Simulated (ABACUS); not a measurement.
Band-structure run of Fe

Fe (Im-3m, 1 atom in the cell), computed with Kohn-Sham DFT of a periodic cell, PBEsol, PseudoDojo NC SR 0.4 PBEsol stringent, spin-polarised (ABACUS 3.10.1).

The structure derives from an entry of the Crystallography Open Database. It belongs to a series of runs on one base structure; here: bands on the converged density.

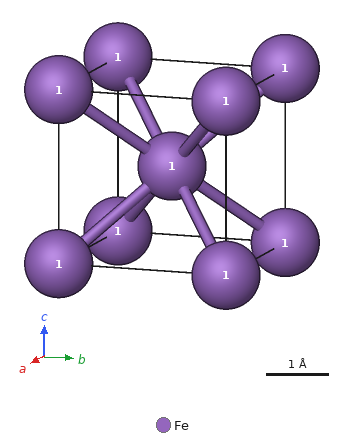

Fig. 1: The structure (ball-and-stick view of the cell 2 times as large as that of the calculation, set on its symmetry axes, seen slightly off an axis; atoms are numbered from 1 in the order of the input). Near neighbours in the crystal (not all of them lie inside the picture): Fe has 8 Fe at 2.50 Å.

### The input
```
INPUT_PARAMETERS
suffix              Fe
calculation         nscf
basis_type          pw
pseudo_dir          ./
symmetry            -1
dft_functional      pbesol
ecutwfc             119.0
pseudo_rcut         10
nspin               2
nbands              20
ks_solver           dav
smearing_method     fd
smearing_sigma      0.00367493
scf_thr             1e-08
scf_nmax            100
mixing_type         broyden
mixing_beta         0.4
init_chg            file
pw_diag_thr         1e-07
out_band            1
kpar                4
```

### File STRU
```
ATOMIC_SPECIES
Fe 55.8450 Fe.upf

LATTICE_CONSTANT
1.8897261246

LATTICE_VECTORS
-1.4430000000 1.4430000000 1.4430000000
1.4430000000 -1.4430000000 1.4430000000
1.4430000000 1.4430000000 -1.4430000000

ATOMIC_POSITIONS
Direct

Fe
0.0
1
0.0000000000 0.0000000000 0.0000000000 1 1 1 mag 3
```

### File KPT
```
K_POINTS
8
Line
0.00000000 0.00000000 0.00000000 10 // G
0.50000000 -0.50000000 0.50000000 10 // H
0.00000000 0.00000000 0.50000000 10 // N
0.00000000 0.00000000 0.00000000 10 // G
0.25000000 0.25000000 0.25000000 10 // P
0.50000000 -0.50000000 0.50000000 1 // H
0.25000000 0.25000000 0.25000000 10 // P
0.00000000 0.00000000 0.50000000 1 // N
```

Machine: 4 threads of Intel Xeon (Sapphire Rapids), 16 GiB of memory available, shared host.

Run as:
```bash
OMP_NUM_THREADS=1 mpirun -np 4 abacus > log
```

### What the program printed
```
ABACUS v3.10.1

               Atomic-orbital Based Ab-initio Computation at UStc

 ------------------------------------------------------------------------------------

 READING GENERAL INFORMATION
                           global_out_dir = OUT.Fe/
                           global_in_card = INPUT
                               pseudo_dir = ./
                              orbital_dir =
                                    DSIZE = 4
                                    GSIZE = 1

 READING UNITCELL INFORMATION
                                    ntype = 1
                  lattice constant (Bohr) = 1.88973
              lattice constant (Angstrom) = 1

 READING ATOM TYPE 1
                               atom label = Fe
                      L=0, number of zeta = 1
                      L=1, number of zeta = 1
                      L=2, number of zeta = 1
             number of atom for this type = 1
               magnetization of element 1 = 3

                        TOTAL ATOM NUMBER = 1
DIRECT COORDINATES
    atom                   x                   y                   z     mag                  vx                  vy                  vz
taud_Fe1            0.0000000000        0.0000000000        0.0000000000  3.0000        0.0000000000        0.0000000000        0.0000000000

                          Volume (Bohr^3) = 81.1065
                             Volume (A^3) = 12.0187

 Lattice vectors: (Cartesian coordinate: in unit of a_0)
               -1.443              +1.443              +1.443
               +1.443              -1.443              +1.443
               +1.443              +1.443              -1.443
 Reciprocal vectors: (Cartesian coordinate: in unit of 2 pi/a_0)
                   +0             +0.3465             +0.3465
              +0.3465                  +0             +0.3465
              +0.3465             +0.3465                  +0
 The esolver type has been set to : ksdft_pw

                PAO radial cut off (Bohr) = 10

 Read in pseudopotential file is Fe.upf
                     pseudopotential type = NC
          exchange-correlation functional = PBESOL
                 nonlocal core correction = 1
                        valence electrons = 16
                                     lmax = 2
                           number of zeta = 4
                     number of projectors = 6
                           L of projector = 0
                           L of projector = 0
                           L of projector = 1
                           L of projector = 1
                           L of projector = 2
                           L of projector = 2
     initial pseudo atomic orbital number = 10
 The readin total magnetization is 3

 SETUP THE ELECTRONS NUMBER
            electron number of element Fe = 16
      total electron number of element Fe = 16
            AUTOSET number of electrons:  = 16
                           occupied bands = 8
                                   NBANDS = 20
                                   NLOCAL = 9

%%%%%%%%%%%%%%%%%%%%%%%%%%%%%%%%%%%%%%%%%%%%%%%%%%%%%%%%%%%%%%%%%%%%%%%%%%%%%%%%%%%%%%%%%%%%%%%%%%%%%%%%%%
 Warning: the number of valence electrons in pseudopotential > 8 for Fe: [Ar] 3d6 4s2
 Pseudopotentials with additional electrons can yield (more) accurate outcomes, but may be less efficient.
 If you're confident that your chosen pseudopotential is appropriate, you can safely ignore this warning.
%%%%%%%%%%%%%%%%%%%%%%%%%%%%%%%%%%%%%%%%%%%%%%%%%%%%%%%%%%%%%%%%%%%%%%%%%%%%%%%%%%%%%%%%%%%%%%%%%%%%%%%%%%

 SETUP THE PLANE WAVE BASIS
 energy cutoff for charge/potential (unit:Ry) = 476
            fft grid for charge/potential = [ 36, 36, 36 ]
                        fft grid division = [ 1, 1, 1 ]
        big fft grid for charge/potential = [ 36, 36, 36 ]
                                     nbxx = 46656
                                     nrxx = 46656

 SETUP PLANE WAVES FOR CHARGE/POTENTIAL
                    number of plane waves = 14243
                         number of sticks = 801

 PARALLEL PW FOR CHARGE/POTENTIAL
     PROC   COLUMNS(POT)             PW
        1            801          14243
 --------------- sum -------------------
        1            801          14243
                            number of |g| = 167
                                  max |g| = 42.9824
                                  min |g| = 0

----------- Double Check Mixing Parameters Begin ------------
mixing_type: broyden
mixing_beta: 0.4
mixing_gg0: 1
mixing_gg0_min: 0.1
mixing_beta_mag: 1.6
mixing_gg0_mag: 0
mixing_ndim: 8
----------- Double Check Mixing Parameters End ------------

 SETUP K-POINTS
                                    nspin = 2
                                   nkstot = 62
K-POINTS DIRECT COORDINATES
 KPOINTS    DIRECT_X    DIRECT_Y    DIRECT_Z  WEIGHT
       1  0.00000000  0.00000000  0.00000000  1.0000
       2  0.05000000 -0.05000000  0.05000000  1.0000
       3  0.10000000 -0.10000000  0.10000000  1.0000
       4  0.15000000 -0.15000000  0.15000000  1.0000
       5  0.20000000 -0.20000000  0.20000000  1.0000
       6  0.25000000 -0.25000000  0.25000000  1.0000
       7  0.30000000 -0.30000000  0.30000000  1.0000
       8  0.35000000 -0.35000000  0.35000000  1.0000
       9  0.40000000 -0.40000000  0.40000000  1.0000
      10  0.45000000 -0.45000000  0.45000000  1.0000
      11  0.50000000 -0.50000000  0.50000000  1.0000
      12  0.45000000 -0.45000000  0.50000000  1.0000
      13  0.40000000 -0.40000000  0.50000000  1.0000
      14  0.35000000 -0.35000000  0.50000000  1.0000
      15  0.30000000 -0.30000000  0.50000000  1.0000
      16  0.25000000 -0.25000000  0.50000000  1.0000
      17  0.20000000 -0.20000000  0.50000000  1.0000
      18  0.15000000 -0.15000000  0.50000000  1.0000
      19  0.10000000 -0.10000000  0.50000000  1.0000
      20  0.05000000 -0.05000000  0.50000000  1.0000
      21  0.00000000  0.00000000  0.50000000  1.0000
      22  0.00000000  0.00000000  0.45000000  1.0000
      23  0.00000000  0.00000000  0.40000000  1.0000
      24  0.00000000  0.00000000  0.35000000  1.0000
      25  0.00000000  0.00000000  0.30000000  1.0000
      26  0.00000000  0.00000000  0.25000000  1.0000
      27  0.00000000  0.00000000  0.20000000  1.0000
      28  0.00000000  0.00000000  0.15000000  1.0000
      29  0.00000000  0.00000000  0.10000000  1.0000
      30  0.00000000  0.00000000  0.05000000  1.0000
[... 32 further k points ...]

           k-point number in this process = 16
       minimum distributed K point number = 15
                             nks(nspin=2) = 32
                          nkstot(nspin=2) = 124

[... K-POINTS CARTESIAN COORDINATES: 32 rows ...]

[... K-POINTS DIRECT COORDINATES: 32 rows ...]

 SETUP PLANE WAVES FOR WAVE FUNCTIONS
     energy cutoff for wavefunc (unit:Ry) = 119
              fft grid for wave functions = [ 36, 36, 36 ]
                    number of plane waves = 2347
                         number of sticks = 241

 PARALLEL PW FOR WAVE FUNCTIONS
     PROC   COLUMNS(POT)             PW
        1            241           2347
 --------------- sum -------------------
        1            241           2347

 SETUP NONLOCAL PSEUDOPOTENTIALS IN PLANE WAVE BASIS
 Fe non-local projectors:
 projector 1 L=0
 projector 2 L=0
 projector 3 L=1
 projector 4 L=1
 projector 5 L=2
 projector 6 L=2
      TOTAL NUMBER OF NONLOCAL PROJECTORS = 18

 Init Non-Local PseudoPotential table :
 Init Non-Local-Pseudopotential done.

                                     npwx = 1830

 Make real space PAO into reciprocal space.
       max mesh points in Pseudopotential = 1001
     dq(describe PAO in reciprocal space) = 0.01
                                    max q = 1313

 number of pseudo atomic orbitals for Fe is 4
WARNING: norm of atomic wavefunction # 4 of atomic type Fe is 0.999912, renormalized

 -------------------------------------------
 NONSELF-CONSISTENT
 -------------------------------------------
                                 init_chg = file
 try to read charge from file
 Read in the charge density: OUT.Fe//Fe-CHARGE-DENSITY.restart

 PW ALGORITHM --------------- ION=   1  ELEC=   1--------------------------------
 k(1/124) Iter steps (avg)=10 threshold=1e-07
 k(2/124) Iter steps (avg)=11 threshold=1e-07
 k(3/124) Iter steps (avg)=11 threshold=1e-07
 k(4/124) Iter steps (avg)=12 threshold=1e-07
 k(5/124) Iter steps (avg)=12 threshold=1e-07
 k(6/124) Iter steps (avg)=25 threshold=1e-07
 k(7/124) Iter steps (avg)=23 threshold=1e-07
 k(8/124) Iter steps (avg)=29 threshold=1e-07
 k(9/124) Iter steps (avg)=15 threshold=1e-07
 k(10/124) Iter steps (avg)=14 threshold=1e-07
 k(11/124) Iter steps (avg)=21 threshold=1e-07
 k(12/124) Iter steps (avg)=14 threshold=1e-07
 k(13/124) Iter steps (avg)=13 threshold=1e-07
 k(14/124) Iter steps (avg)=17 threshold=1e-07
 k(15/124) Iter steps (avg)=18 threshold=1e-07
 k(16/124) Iter steps (avg)=19 threshold=1e-07
 k(17/124) Iter steps (avg)=10 threshold=1e-07
 k(18/124) Iter steps (avg)=10 threshold=1e-07
 k(19/124) Iter steps (avg)=9 threshold=1e-07
 k(20/124) Iter steps (avg)=11 threshold=1e-07
 k(21/124) Iter steps (avg)=16 threshold=1e-07
 k(22/124) Iter steps (avg)=21 threshold=1e-07
 k(23/124) Iter steps (avg)=24 threshold=1e-07
 k(24/124) Iter steps (avg)=31 threshold=1e-07
 k(25/124) Iter steps (avg)=20 threshold=1e-07
 k(26/124) Iter steps (avg)=17 threshold=1e-07
 k(27/124) Iter steps (avg)=20 threshold=1e-07
 k(28/124) Iter steps (avg)=17 threshold=1e-07
 k(29/124) Iter steps (avg)=16 threshold=1e-07
 k(30/124) Iter steps (avg)=15 threshold=1e-07
 k(31/124) Iter steps (avg)=18 threshold=1e-07
 k(32/124) Iter steps (avg)=20 threshold=1e-07
[... levels at 32 k points of this process ...]

          total magnetism (Bohr mag/cell) = 2.20434
       absolute magnetism (Bohr mag/cell) = 2.34563
                        nelec for spin up = 9.10217
                      nelec for spin down = 6.89783

 Density error is 0.00000000000
                          Error Threshold = 1.00000000000e-07
----------------------------------------------------------
     Energy           Rydberg                 eV
----------------------------------------------------------
 E_KohnSham     -253.0553998888      -3442.9953481557
 E_KS(sigma->0) -253.0549340393      -3442.9890099486
 E_Harris       -253.0553998888      -3442.9953481557
 E_band         -17.1894793675       -233.8748650510
 E_one_elec     -111.1155643972      -1511.8048122880
 E_Hartree      64.9184029299        883.2601849070
 E_xc           -36.0310253277       -490.2272492390
 E_Ewald        -170.8262813949      -2324.2107951214
 E_entropy(-TS) -0.0009316989        -0.0126764142
 E_descf        0.0000000000         0.0000000000
 E_exx          0.0000000000         0.0000000000
 E_Fermi        1.2581977078         17.1186580360
----------------------------------------------------------

 charge density convergence is achieved
 final etot is -3442.9953482 eV
 EFERMI = 17.118658036 eV

 STATE ENERGY(eV) AND OCCUPATIONS    NSPIN == 2
SPIN UP :
 1/16 kpoint (Cartesian) = 0.0000 0.0000 0.0000 (1745 pws)
       1       -70.7635      0.0161290
       2       -36.7545      0.0161290
       3       -36.7545      0.0161290
       4       -36.7545      0.0161290
       5        8.77161      0.0161290
       6        14.7694      0.0161290
       7        14.7694      0.0161290
       8        14.7694      0.0161290
       9        15.9066      0.0161290
      10        15.9066      0.0161290
      11        40.8538        0.00000
      12        40.8538        0.00000
      13        40.8538        0.00000
      14        45.9759        0.00000
      15        45.9759        0.00000
      16        47.8307        0.00000
      17        47.8307        0.00000
      18        47.8307        0.00000
      19        48.1807        0.00000
      20        48.1807        0.00000

 2/16 kpoint (Cartesian) = 0.0000 0.034650 0.0000 (1793 pws)
       1       -70.7604      0.0161290
       2       -36.7657      0.0161290
       3       -36.7603      0.0161290
       4       -36.7603      0.0161290
       5        8.96998      0.0161290
       6        14.7683      0.0161290
       7        14.7683      0.0161290
       8        14.8221      0.0161290
       9        15.8212      0.0161290
      10        15.9400      0.0161290
      11        39.7234        0.00000
      12        40.6593        0.00000
      13        40.6593        0.00000
      14        44.2332        0.00000
      15        45.8724        0.00000
      16        45.8724        0.00000
      17        47.5600        0.00000
      18        47.8798        0.00000
      19        49.6581        0.00000
      20        50.7508        0.00000

 3/16 kpoint (Cartesian) = 0.0000 0.069300 0.0000 (1793 pws)
       1       -70.7516      0.0161290
       2       -36.7967      0.0161290
       3       -36.7771      0.0161290
       4       -36.7771      0.0161290
       5        9.54786      0.0161290
       6        14.7767      0.0161290
       7        14.7767      0.0161290
       8        14.9758      0.0161290
       9        15.5724      0.0161290
      10        16.0355      0.0161290
      11        37.8627        0.00000
      12        39.6301        0.00000
      13        39.6301        0.00000
      14        41.7212        0.00000
      15        45.1011        0.00000
      16        45.1011        0.00000
      17        48.0336        0.00000
      18        50.7715        0.00000
      19        51.4660        0.00000
      20        53.7942        0.00000

 4/16 kpoint (Cartesian) = 0.0000 0.10395 0.0000 (1769 pws)
       1       -70.7383      0.0161290
       2       -36.8405      0.0161290
       3       -36.8035      0.0161290
       4       -36.8035      0.0161290
       5        10.4448      0.0161290
       6        14.8251      0.0161290
       7        14.8251      0.0161290
       8        15.1826      0.0161290
       9        15.2172      0.0161290
      10        16.1925      0.0161290
      11        36.1873        0.00000
      12        37.6903        0.00000
      13        37.6903        0.00000
      14        39.3686        0.00000
      15        45.8045        0.00000
      16        45.8045        0.00000
      17        48.3102        0.00000
      18        52.9128        0.00000
      19        54.6620        0.00000
      20        57.0732        0.00000

 5/16 kpoint (Cartesian) = 0.0000 0.13860 0.0000 (1769 pws)
       1       -70.7219      0.0161290
       2       -36.8883      0.0161290
       3       -36.8374      0.0161290
       4       -36.8374      0.0161290
       5        11.5197      0.0161290
       6        14.6896      0.0161290
       7        14.9501      0.0161290
       8        14.9501      0.0161290
       9        15.5250      0.0161290
      10        16.4686      0.0161290
      11        34.8398        0.00000
      12        35.4531        0.00000
      13        35.4531        0.00000
      14        37.4052        0.00000
      15        47.3462        0.00000
      16        47.3462        0.00000
      17        48.7366        0.00000
      18        53.7849        0.00000
      19        57.2616        0.00000
      20        59.0325        0.00000

 6/16 kpoint (Cartesian) = 0.0000 0.17325 0.0000 (1773 pws)
       1       -70.7046      0.0161290
       2       -36.9316      0.0161290
       3       -36.8755      0.0161290
       4       -36.8755      0.0161290
       5        12.4740      0.0161290
       6        14.1442      0.0161290
       7        15.1818      0.0161290
       8        15.1818      0.0161290
       9        15.8709      0.0161290
      10        17.0857      0.0106292
      11        33.2276        0.00000
      12        33.2276        0.00000
      13        33.8164        0.00000
      14        35.9369        0.00000
      15        49.3427        0.00000
      16        49.3782        0.00000
      17        49.3782        0.00000
      18        51.4041        0.00000
      19        56.2914        0.00000
      20        63.8033        0.00000

[... levels at 26 further k points ...]

 --------------------------------------------
 !FINAL_ETOT_IS -3442.995348155742 eV
 --------------------------------------------

 Output bands in file: OUT.Fe/BANDS_1.dat

 Output bands in file: OUT.Fe/BANDS_2.dat
```

### Standard output
```
ABACUS v3.10.1

               Atomic-orbital Based Ab-initio Computation at UStc

%%%%%%%%%%%%%%%%%%%%%%%%%%%%%%%%%%%%%%%%%%%%%%%%%%%%%%%%%%%%%%%%%%%%%%%%%%%%%%%%%%%%%%%%%%%%%%%%%%%%%%%%%
 Warning: the number of valence electrons in pseudopotential > 8 for Fe: [Ar] 3d6 4s2
 Pseudopotentials with additional electrons can yield (more) accurate outcomes, but may be less efficient.
 If you're confident that your chosen pseudopotential is appropriate, you can safely ignore this warning.
%%%%%%%%%%%%%%%%%%%%%%%%%%%%%%%%%%%%%%%%%%%%%%%%%%%%%%%%%%%%%%%%%%%%%%%%%%%%%%%%%%%%%%%%%%%%%%%%%%%%%%%%%

 UNIFORM GRID DIM        : 36 * 36 * 36
 UNIFORM GRID DIM(BIG)   : 36 * 36 * 36
 ---------------------------------------------------------
 ---------------------------------------------------------
 SPIN    KPOINTS         PROCESSORS  THREADS
 2       124             4           4
 ---------------------------------------------------------
 Use plane wave basis
 ---------------------------------------------------------
 ELEMENT NATOM       XC
 Fe      1
 ---------------------------------------------------------
 Initial plane wave basis and FFT box
 ---------------------------------------------------------
 -------------------------------------------
 NONSELF-CONSISTENT :
 -------------------------------------------
 START CHARGE      : file
 ITER      TMAG       AMAG        ETOT/eV          EDIFF/eV         DRHO     TIME/s
 DA1      2.20e+00   2.35e+00  -3.44299535e+03   0.00000000e+00   0.0000e+00   5.64
```

### Results in brief

- outcome: converged
- space group (tolerance 0.01 Å): Im-3m (229)
- electrons treated: 16
- Fermi energy of the self-consistent step: 16.955 eV
- net moment of the cell: 2.20 μB
- integrated absolute moment: 2.35 μB
- wall time: 6 s (CPU time 24 s)
- peak memory: 0.36 GiB
